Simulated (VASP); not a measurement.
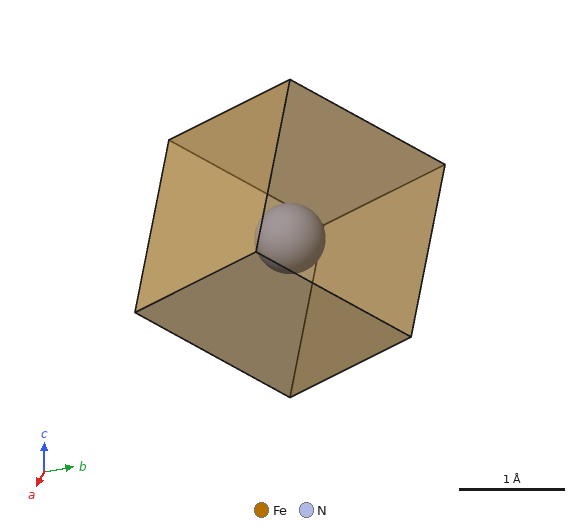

The polyhedron is the computed Voronoi (Dirichlet) cell of the central atom: each face lies in the plane that bisects the line to a neighbour. Central atom: N (2c) in Fe3N; faces take the colour of the neighbour behind them. Source: an entry of the Crystallography Open Database, as set up for an electronic-structure calculation.

Fe3N, space group P6_322 (No. 182), a = 4.716 Å, b = 4.716 Å, c = 4.394 Å, α = 90.00°, β = 90.00°, γ = 120.00°

| site | Wyckoff | x | y | z |
| --- | --- | --- | --- | --- |
| Fe | 6g | 0.0000 | 0.3335 | 0.5000 |
| N | 2c | 0.6667 | 0.3333 | 0.7500 |

How many faces does the cell have, and of which kinds?

6 faces, index ⟨0,6,0,0⟩: topologically a cube (six four-edged faces).

What is the volume of this Voronoi cell?

7.1 Å³, against a mean of 10.6 Å³ per atom in this structure.

Tabulate the neighbours by distance and solid angle.

| neighbour | faces | distance (Å) | solid angle (% of sphere) |
| --- | --- | --- | --- |
| Fe | 6 | 1.92 | 100.0 |

The PBE single point behind this (8 atoms in its input) took 3.1 min (wall time) on one MPI rank of AMD EPYC 9R45 (Zen 5). The command was `mpirun -np 1 vasp_std > vasp.out`. The host was shared with other jobs.
